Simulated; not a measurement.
```cif
data_structure
_symmetry_space_group_name_H-M 'P 1'
_symmetry_Int_Tables_number 1
_cell_length_a 2.9577
_cell_length_b 2.9577
_cell_length_c 2.8810
_cell_angle_alpha 90.000
_cell_angle_beta 90.000
_cell_angle_gamma 120.000
_cell_volume 21.83
loop_
_atom_site_label
_atom_site_type_symbol
_atom_site_fract_x
_atom_site_fract_y
_atom_site_fract_z
_atom_site_occupancy
Cr1 Cr 0.00000 0.00000 0.00000 1
B1 B 0.33333 0.66667 0.50000 1
B2 B 0.66667 0.33333 0.50000 1
```

Space group P6/mmm; computed pressure about 3 GPa in this cell; spin-polarised.

Theory: DFT PBEsol, scalar-relativistic, plane waves, PAW.

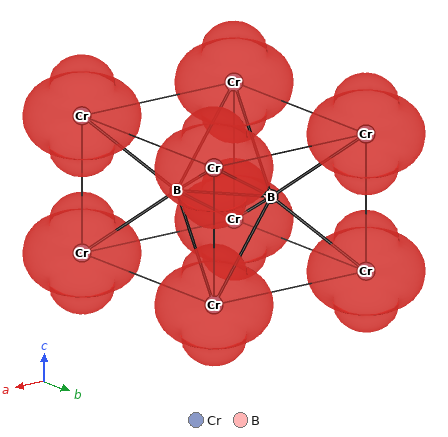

CrB$_{2}$. Isosurface of the spin density at +0.015 e/Å³ (red), seen at an oblique angle. Sticks mark near contacts.

In a PAW calculation such maps are meaningful between the atoms, not at the nuclei.

> Where is the spin, and how is it ordered?

The spin density sits on Cr: +0.4 μB in one cell of 3 atoms: parallel moments, as they must be, since the calculation's own cell holds one magnetic site. The cell of the calculation (3 atoms) carries 0.4 μB of net spin moment.

The run behind this (3 atoms in its input) took 81 s on one thread of Arm Neoverse V2, with a peak memory of 0.46 GiB. The command was `dft run input.yaml --threads 1 --pin off --max-ram 2560MiB --backend cpu --events-out ev --progress --plain --runs-dir out`. The host was shared with other jobs. The program was a development build.
